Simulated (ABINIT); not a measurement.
# Dielectric calculation of MgO (part 2 of 2)

Continued. System: MgO (Fm-3m, 2 atoms in the cell). Method: Kohn-Sham DFT of a periodic cell, PBE, PseudoDojo NC SR PBE v0.4.1 standard, no spin polarisation (ABINIT 10.8.3); cutoff 1088.46 eV, 6×6×6 k-mesh, fixed occupations. The structure derives from a Materials Project entry.

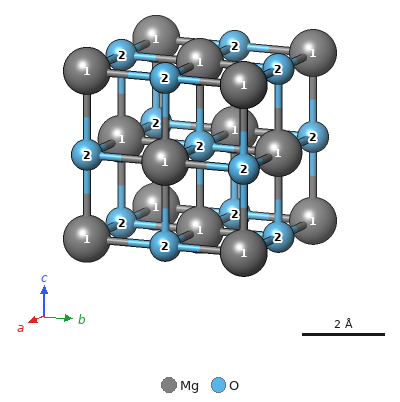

**Figure 1.** The structure (ball-and-stick view of the cell 4 times as large as that of the calculation, set on its symmetry axes, seen slightly off an axis; atoms are numbered from 1 in the order of the input). An atom can appear more than once, as a periodic image.

## The program's output, continued
```
--------------------------------------------------------------------------------

 ==>  initialize data related to q vector <==

 The list of irreducible perturbations for this q vector is:
    1)    idir= 1    ipert=   3
    2)    idir= 2    ipert=   3
    3)    idir= 3    ipert=   3

================================================================================

--------------------------------------------------------------------------------
 Perturbation wavevector (in red.coord.)   0.000000  0.000000  0.000000
 Perturbation : derivative vs k along direction   1
 The set of symmetries contains only one element for this perturbation.
 symkpt : not enough symmetry to change the number of k points.

--------------------------------------------------------------------------------

--------------------------------------------------------------------------------

 Initialisation of the first-order wave-functions :
  ireadwf=   0

--- !BeginCycle
iteration_state: {dtset: 2, }
solver: {iscf: -3, nstep: 80, nline: 4, wfoptalg: 0, }
tolerances: {tolwfr: 1.00E-18, }
...

     iter   2DEtotal(Ha)        deltaE(Ha) residm    vres2
-ETOT  1  -34.681592380856     -3.468E+01 3.006E-01 0.000E+00
 ETOT  2  -34.712254683385     -3.066E-02 1.402E-03 0.000E+00
 ETOT  3  -34.712409807694     -1.551E-04 5.276E-05 0.000E+00
 ETOT  4  -34.712411362218     -1.555E-06 4.561E-07 0.000E+00
 ETOT  5  -34.712411382000     -1.978E-08 1.479E-08 0.000E+00
 ETOT  6  -34.712411382289     -2.890E-10 2.076E-10 0.000E+00
 ETOT  7  -34.712411382294     -4.668E-12 5.454E-12 0.000E+00
 ETOT  8  -34.712411382294     -4.263E-14 9.822E-14 0.000E+00
 ETOT  9  -34.712411382294      7.105E-15 2.330E-15 0.000E+00
 ETOT 10  -34.712411382294      0.000E+00 4.743E-17 0.000E+00
 ETOT 11  -34.712411382294      0.000E+00 1.159E-18 0.000E+00
 ETOT 12  -34.712411382294     -7.105E-15 9.950E-19 0.000E+00

 At SCF step   12   max residual=  9.95E-19 < tolwfr=  1.00E-18 =>converged.
================================================================================

 ----iterations are completed or convergence reached----

 Mean square residual over all n,k,spin=   42.516E-20; max=  99.505E-20
 dfpt_looppert : ek2=    6.0335901567E+01
          f-sum rule ratio=    9.9999342879E-01
 Expectation of eigenvalue derivatives (hartree) for nkpt= 432  k points:
  (in case of degenerate eigenvalues, averaged derivative)
 kpt#   1, nband=  8, wtk=  0.00231, kpt= -0.0833 -0.1667  0.0000 (reduced coord)
  -0.00018   -0.00089    0.00119    0.00168   -0.02029    0.00165    0.04998    0.07167
 prteigrs : prtvol=0 or 1, do not print more k-points.

 2DEtotal=   -0.3471241138E+02 Ha. Also 2DEtotal=   -0.944572833653E+03 eV
    (  non-var. 2DEtotal :   -3.4712411381E+01 Ha)

--------------------------------------------------------------------------------
 Perturbation wavevector (in red.coord.)   0.000000  0.000000  0.000000
 Perturbation : derivative vs k along direction   2
 The set of symmetries contains only one element for this perturbation.
 symkpt : not enough symmetry to change the number of k points.

--------------------------------------------------------------------------------

--------------------------------------------------------------------------------

 Initialisation of the first-order wave-functions :
  ireadwf=   0

--- !BeginCycle
iteration_state: {dtset: 2, }
solver: {iscf: -3, nstep: 80, nline: 4, wfoptalg: 0, }
tolerances: {tolwfr: 1.00E-18, }
...

     iter   2DEtotal(Ha)        deltaE(Ha) residm    vres2
-ETOT  1  -34.681592380490     -3.468E+01 3.006E-01 0.000E+00
 ETOT  2  -34.712254682981     -3.066E-02 1.402E-03 0.000E+00
 ETOT  3  -34.712409807289     -1.551E-04 5.276E-05 0.000E+00
 ETOT  4  -34.712411361813     -1.555E-06 4.561E-07 0.000E+00
 ETOT  5  -34.712411381595     -1.978E-08 1.479E-08 0.000E+00
 ETOT  6  -34.712411381884     -2.891E-10 2.076E-10 0.000E+00
 ETOT  7  -34.712411381889     -4.604E-12 5.454E-12 0.000E+00
 ETOT  8  -34.712411381889     -9.237E-14 9.822E-14 0.000E+00
 ETOT  9  -34.712411381889      7.105E-15 2.330E-15 0.000E+00
 ETOT 10  -34.712411381889      1.421E-14 4.743E-17 0.000E+00
 ETOT 11  -34.712411381889     -1.421E-14 1.159E-18 0.000E+00
 ETOT 12  -34.712411381889      0.000E+00 1.000E-18 0.000E+00

 At SCF step   12   max residual=  1.00E-18 < tolwfr=  1.00E-18 =>converged.
================================================================================

 ----iterations are completed or convergence reached----

 Mean square residual over all n,k,spin=   42.584E-20; max=  10.000E-19
 dfpt_looppert : ek2=    6.0335901567E+01
          f-sum rule ratio=    9.9999342878E-01
 Expectation of eigenvalue derivatives (hartree) for nkpt= 432  k points:
  (in case of degenerate eigenvalues, averaged derivative)
 kpt#   1, nband=  8, wtk=  0.00231, kpt= -0.0833 -0.1667  0.0000 (reduced coord)
  -0.00079    0.00759    0.00114    0.00052   -0.10383    0.43196    0.07076    0.05925
 prteigrs : prtvol=0 or 1, do not print more k-points.

 2DEtotal=   -0.3471241138E+02 Ha. Also 2DEtotal=   -0.944572833642E+03 eV
    (  non-var. 2DEtotal :   -3.4712411380E+01 Ha)

--------------------------------------------------------------------------------
 Perturbation wavevector (in red.coord.)   0.000000  0.000000  0.000000
 Perturbation : derivative vs k along direction   3
 The set of symmetries contains only one element for this perturbation.
 symkpt : not enough symmetry to change the number of k points.

--------------------------------------------------------------------------------

--------------------------------------------------------------------------------

 Initialisation of the first-order wave-functions :
  ireadwf=   0

--- !BeginCycle
iteration_state: {dtset: 2, }
solver: {iscf: -3, nstep: 80, nline: 4, wfoptalg: 0, }
tolerances: {tolwfr: 1.00E-18, }
...

     iter   2DEtotal(Ha)        deltaE(Ha) residm    vres2
-ETOT  1  -34.681592380084     -3.468E+01 3.006E-01 0.000E+00
 ETOT  2  -34.712254682576     -3.066E-02 1.402E-03 0.000E+00
 ETOT  3  -34.712409806884     -1.551E-04 5.276E-05 0.000E+00
 ETOT  4  -34.712411361408     -1.555E-06 4.561E-07 0.000E+00
 ETOT  5  -34.712411381190     -1.978E-08 1.479E-08 0.000E+00
 ETOT  6  -34.712411381479     -2.890E-10 2.076E-10 0.000E+00
 ETOT  7  -34.712411381484     -4.619E-12 5.454E-12 0.000E+00
 ETOT  8  -34.712411381484     -6.395E-14 9.822E-14 0.000E+00
 ETOT  9  -34.712411381484     -1.421E-14 2.330E-15 0.000E+00
 ETOT 10  -34.712411381484     -7.105E-15 4.743E-17 0.000E+00
 ETOT 11  -34.712411381484      0.000E+00 1.159E-18 0.000E+00
 ETOT 12  -34.712411381484      7.105E-15 9.950E-19 0.000E+00

 At SCF step   12   max residual=  9.95E-19 < tolwfr=  1.00E-18 =>converged.
================================================================================

 ----iterations are completed or convergence reached----

 Mean square residual over all n,k,spin=   42.586E-20; max=  99.505E-20
 dfpt_looppert : ek2=    6.0335901567E+01
          f-sum rule ratio=    9.9999342876E-01
 Expectation of eigenvalue derivatives (hartree) for nkpt= 432  k points:
  (in case of degenerate eigenvalues, averaged derivative)
 kpt#   1, nband=  8, wtk=  0.00231, kpt= -0.0833 -0.1667  0.0000 (reduced coord)
   0.00048   -0.00335   -0.00117   -0.00110    0.06206   -0.21680   -0.06037   -0.06546
 prteigrs : prtvol=0 or 1, do not print more k-points.

 2DEtotal=   -0.3471241138E+02 Ha. Also 2DEtotal=   -0.944572833631E+03 eV
    (  non-var. 2DEtotal :   -3.4712411380E+01 Ha)
================================================================================

 ---- first-order wavefunction calculations are completed ----

 Total localisation tensor (bohr^2) in cartesian coordinates
  WARNING : still subject to testing - especially symmetries.
      direction              matrix element
   alpha     beta       real part   imaginary part
     1        1       0.6089654751    0.0000000000
     1        2       0.3044827376    0.0000000000
     1        3       0.3044827376   -0.0000000000
     2        1       0.3044827376    0.0000000000
     2        2       0.6089654752    0.0000000000
     2        3       0.3044827376    0.0000000000
     3        1       0.3044827376   -0.0000000000
     3        2       0.3044827376    0.0000000000
     3        3       0.6089654752    0.0000000000

 respfn : d/dk was computed, but no 2DTE, so no DDB output.

================================================================================
== DATASET  3 ==================================================================

--- !DatasetInfo
iteration_state: {dtset: 3, }
dimensions: {natom: 2, nkpt: 432, mband: 8, nsppol: 1, nspinor: 1, nspden: 1, mpw: 1515, }
cutoff_energies: {ecut:  40.0, pawecutdg:  -1.0, }
electrons: {nelect:   1.60000000E+01, charge:   0.00000000E+00, occopt:   1.00000000E+00, tsmear:   1.00000000E-02, }
meta: {optdriver: 1, rfelfd: 3, }
...

 mkfilename : getwfk/=0, take file _WFK from output of DATASET   1.

 mkfilename : getddk/=0, take file _1WF from output of DATASET   2.

 Exchange-correlation functional for the present dataset will be:
  GGA: Perdew-Burke-Ernzerhof functional - ixc=11
  J.P.Perdew, K.Burke, M.Ernzerhof, PRL 77, 3865 (1996)

 Real(R)+Recip(G) space primitive vectors, cartesian coordinates (Bohr,Bohr^-1):
 R(1)=  0.0000000  3.9627583  3.9627583  G(1)= -0.1261747  0.1261747  0.1261747
 R(2)=  3.9627583  0.0000000  3.9627583  G(2)=  0.1261747 -0.1261747  0.1261747
 R(3)=  3.9627583  3.9627583  0.0000000  G(3)=  0.1261747  0.1261747 -0.1261747
 Unit cell volume ucvol=  1.2445798E+02 bohr^3
 Angles (23,13,12)=  6.00000000E+01  6.00000000E+01  6.00000000E+01 degrees
 setup1 : take into account q-point for computing boxcut.

 getcut: wavevector=  0.0000  0.0000  0.0000  ngfft=  32  32  32
         ecut(hartree)=     40.000   => boxcut(ratio)=   2.00559
--------------------------------------------------------------------------------

 ==>  initialize data related to q vector <==

 The list of irreducible perturbations for this q vector is:
    1)    idir= 1    ipert=   4

================================================================================

 The perturbation idir=   2  ipert=   4 is
 symmetric of a previously calculated perturbation.
 So, its SCF calculation is not needed.

 The perturbation idir=   3  ipert=   4 is
 symmetric of a previously calculated perturbation.
 So, its SCF calculation is not needed.

--------------------------------------------------------------------------------
 Perturbation wavevector (in red.coord.)   0.000000  0.000000  0.000000
 Perturbation : homogeneous electric field along direction   1
 The set of symmetries contains only one element for this perturbation.
 symkpt : not enough symmetry to change the number of k points.

--------------------------------------------------------------------------------

--------------------------------------------------------------------------------

 Initialisation of the first-order wave-functions :
  ireadwf=   0

--- !BeginCycle
iteration_state: {dtset: 3, }
solver: {iscf: 7, nstep: 80, nline: 4, wfoptalg: 0, }
tolerances: {tolvrs: 1.00E-09, }
...

     iter   2DEtotal(Ha)        deltaE(Ha) residm    vres2
-ETOT  1  -40.211720437780     -4.021E+01 1.594E+00 2.672E+03
 ETOT  2  -40.667085685417     -4.554E-01 7.799E-03 4.063E+01
 ETOT  3  -40.679460783053     -1.238E-02 3.421E-04 1.539E+00
 ETOT  4  -40.680271888442     -8.111E-04 1.952E-05 6.366E-02
 ETOT  5  -40.680289474400     -1.759E-05 1.500E-07 1.976E-04
 ETOT  6  -40.680289531593     -5.719E-08 7.074E-09 5.510E-07
 ETOT  7  -40.680289531757     -1.645E-10 3.707E-12 5.472E-09
 ETOT  8  -40.680289531758     -1.030E-12 1.212E-13 9.728E-11

 At SCF step    8       vres2   =  9.73E-11 < tolvrs=  1.00E-09 =>converged.
-open ddk wf file :runo_DS2_1WF7
-open ddk wf file :runo_DS2_1WF8
-open ddk wf file :runo_DS2_1WF9
================================================================================

 ----iterations are completed or convergence reached----

 Mean square residual over all n,k,spin=   11.494E-16; max=  12.122E-14

 2DEtotal=   -0.4068028953E+02 Ha. Also 2DEtotal=   -0.110696707105E+04 eV
    (  non-var. 2DEtotal :   -4.0680289766E+01 Ha)
================================================================================

 ---- first-order wavefunction calculations are completed ----

 ==> Compute Derivative Database <==
 The violation of the charge neutrality conditions
 by the effective charges is as follows :
    atom        electric field
 displacement     direction
       1               1        0.000568        0.000000
       1               2        0.000000        0.000000
       1               3        0.000000        0.000000
       2               1        0.000000        0.000000
       2               2        0.000568        0.000000
       2               3       -0.000000        0.000000
       3               1       -0.000000        0.000000
       3               2       -0.000000        0.000000
       3               3        0.000568        0.000000

 Effective charge tensors after
 imposition of the charge neutrality (if requested by user),
 and eventual restriction to some part :
   atom    displacement
         1         1    1.983948E+00   -3.427306E-15   -3.205657E-15
         1         2   -9.663721E-17    1.983948E+00    3.200692E-15
         1         3    9.663721E-17    3.427306E-15    1.983948E+00
         2         1   -1.983948E+00    3.427306E-15    3.205657E-15
         2         2    9.663721E-17   -1.983948E+00   -3.200692E-15
         2         3   -9.663721E-17   -3.427306E-15   -1.983948E+00
 Now, the imaginary part of the dynamical matrix is zeroed

  Dielectric tensor, in cartesian coordinates,
     j1       j2             matrix element
  dir pert dir pert     real part    imaginary part

   1    4   1    4         3.1784385816        -0.0000000000

   2    4   2    4         3.1784385816        -0.0000000000

   3    4   3    4         3.1784385816        -0.0000000000

  Effective charges, in cartesian coordinates,
  (from electric field response)
   if specified in the inputs, charge neutrality has been imposed
     j1       j2             matrix element
  dir pert dir pert     real part    imaginary part

   1    1   1    4         1.9839481163         0.0000000000
   1    2   1    4        -1.9839481163         0.0000000000

   2    1   2    4         1.9839481163         0.0000000000
   2    2   2    4        -1.9839481163         0.0000000000

   3    1   3    4         1.9839481163         0.0000000000
   3    2   3    4        -1.9839481163         0.0000000000

== END DATASET(S) ==============================================================
================================================================================

 -outvars: echo values of variables after computation  --------
            acell      1.0000000000E+00  1.0000000000E+00  1.0000000000E+00 Bohr
           etotal1    -7.6050700722E+01
           etotal2    -3.4712411381E+01
           etotal3    -4.0680289532E+01
            fcart1    -0.0000000000E+00 -0.0000000000E+00 -0.0000000000E+00
                      -0.0000000000E+00 -0.0000000000E+00 -0.0000000000E+00
            fcart3     0.0000000000E+00  0.0000000000E+00  0.0000000000E+00
                       0.0000000000E+00  0.0000000000E+00  0.0000000000E+00
            rprim      0.0000000000E+00  3.9627583152E+00  3.9627583152E+00
                       3.9627583152E+00  0.0000000000E+00  3.9627583152E+00
                       3.9627583152E+00  3.9627583152E+00  0.0000000000E+00
           strten1    -2.1920259931E-04 -2.1920259931E-04 -2.1920259931E-04
                       0.0000000000E+00  0.0000000000E+00  0.0000000000E+00
           strten3     0.0000000000E+00  0.0000000000E+00  0.0000000000E+00
                       0.0000000000E+00  0.0000000000E+00  0.0000000000E+00
           xangst      0.0000000000E+00  0.0000000000E+00  0.0000000000E+00
                       2.0970013913E+00  2.0970013913E+00  2.0970013913E+00
             xred      0.0000000000E+00  0.0000000000E+00  0.0000000000E+00
                       5.0000000000E-01  5.0000000000E-01  5.0000000000E-01
 Calculation completed.
```

This output came from the following input.

## Input file
```
# Datasets
ndtset 3

# Pseudopotentials
pp_dirpath "./"
pseudos "Mg.upf, O.upf"

# Structure
acell 3*1.0
rprim
     0.0000000000     3.9627583152     3.9627583152
     3.9627583152     0.0000000000     3.9627583152
     3.9627583152     3.9627583152     0.0000000000
ntypat 2
znucl 12 8
natom 2
typat 1 2
xred
            0.0            0.0            0.0
            1/2            1/2            1/2

# Plane-wave basis
ecut 40.0

# k points
ngkpt 6 6 6
nshiftk 4
shiftk
     0.5000000000     0.5000000000     0.5000000000
     0.5000000000     0.0000000000     0.0000000000
     0.0000000000     0.5000000000     0.0000000000
     0.0000000000     0.0000000000     0.5000000000

# Exchange and correlation
ixc 11

# Bands and occupations
nband 8
occopt 1

# SCF cycle
nstep 80
diemac 6.0

# Output
prteig 0
prtebands 0
prtwf 0
prtden 0
prtpot 0

# Dataset 1: ground state
kptopt1 1
tolvrs1 1.0e-15
prtwf1 1

# Dataset 2: derivatives of the wave functions by k
iscf2 -3
rfelfd2 2
rfdir2 1 1 1
getwfk2 1
kptopt2 2
nqpt2 1
qpt2 0.0 0.0 0.0
tolwfr2 1.0e-18
prtwf2 1

# Dataset 3: response at q = 0 to electric field
rfelfd3 3
rfdir3 1 1 1
getwfk3 1
getddk3 2
kptopt3 2
nqpt3 1
qpt3 0.0 0.0 0.0
tolvrs3 1.0e-9
```

## File mrgddb.in
```
merged_DDB
MgO
2
runo_DS1_DDB
runo_DS3_DDB
```

## File anaddb.abi
```
ddb_filepath "merged_DDB"
output_file "anaddb.abo"
outdata_prefix "ana"
asr 2
chneut 1
dipdip 1
dieflag 2
enunit 0
```

Launched with:
```bash
mpirun --bind-to none -np 4 abinit run.abi > log 2>&1
mrgddb < mrgddb.in > mrgddb.log 2>&1
anaddb anaddb.abi > anaddb.log 2>&1
```

## Key numbers

```json
{"quantity": "outcome", "value": "converged"}
{"quantity": "space group (tolerance 0.01 Å)", "value": "Fm-3m (225)"}
{"quantity": "electrons treated", "value": "16"}
{"quantity": "free energy", "value": "−2069.4450 eV"}
{"quantity": "Fermi energy", "value": "4.794 eV"}
{"quantity": "pressure", "value": "6.45 GPa"}
{"quantity": "largest force (length of the vector)", "value": "under 0.001 eV/Å"}
{"quantity": "ε∞ (xx, yy, zz)", "value": "3.18, 3.18, 3.18"}
{"quantity": "Born charges (mean of the diagonal)", "value": "Mg1 (1.98 e); O2 (−1.98 e)"}
{"quantity": "hardware", "value": "4 threads of Arm Neoverse V1, 24 GiB of memory available, shared host"}
```

## Remarks

The cell is under a pressure of 6.4 GPa at this level, so it is not at its volume of zero pressure.
